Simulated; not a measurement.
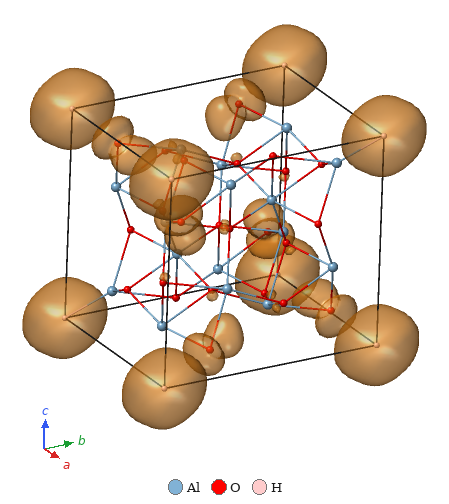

Al16HO24 (cell with a defect). Isosurface of the spin density at +0.005 e/Å³ (orange), seen at an oblique angle. Sticks mark near contacts.

Spin-polarised.

Theory: DFT PBEsol, scalar-relativistic, plane waves, PAW.

Core electrons are frozen (PAW), and the valence fields are smoothed inside the atomic spheres.

Question: Where is the spin, and how is it ordered?

Answer: The largest spin moments sit on H: +0.5 μB in one cell of 41 atoms, with smaller moments on other sites: O (up to +0.05 μB): with much of the spin spread outside that site. The cell of the calculation (41 atoms) carries 1.0 μB of net spin moment.

Time and hardware: the PBEsol relaxation behind this took 24 s on 4 threads of Intel Xeon Platinum 8259CL (Skylake/Cascade Lake). Shared host; development build.
